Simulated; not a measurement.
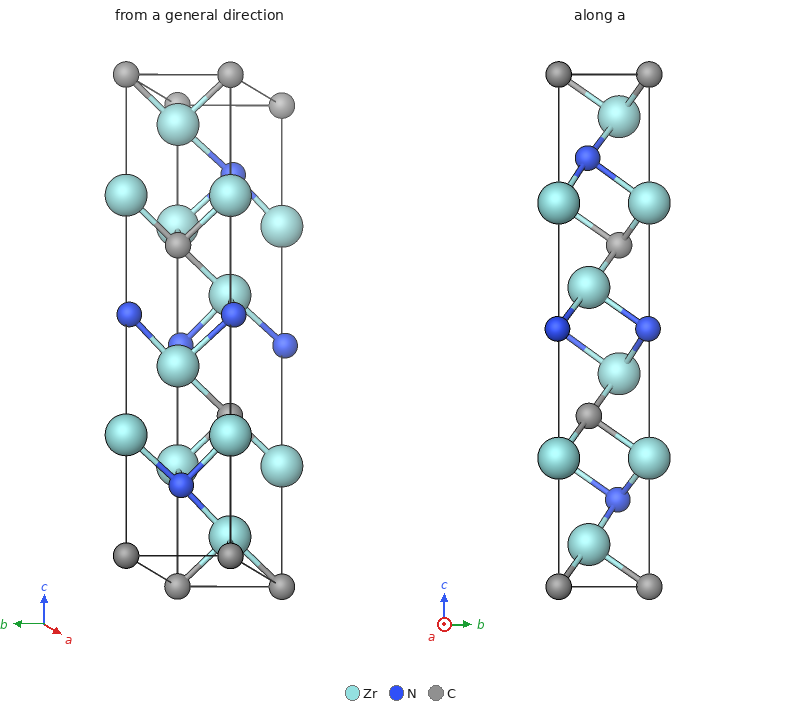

The figure gives a ball-and-stick picture of the atoms, viewed from a general direction and along the a axis. The drawn cell (a repeat of the simulation cell) is drawn as a box.

Size of the cell: a = 3.290 Å, b = 3.290 Å, c = 16.118 Å, α = 90.00°, β = 90.00°, γ = 120.00°.

Treated as bonds: C–Zr up to 2.92 Å, N–Zr up to 2.83 Å (cut-off distances).

What is the formula unit?

Answer. Zr₂CN. The cell holds 6 Zr, 3 C, 3 N, counting shared atoms by their share.

What is the topology of the bonding, in broad terms?

Answer. The bonds build a three-dimensional framework.

The structure was taken from a structure listed in the Materials Project. The cell was then strained or its atoms displaced on purpose. It was set up as input for a calculation with the program.

The PBE single point behind this (4 atoms in its input) was stopped at its time limit after 2.4 min of wall time on one thread (processor not recorded). The program was a development build.
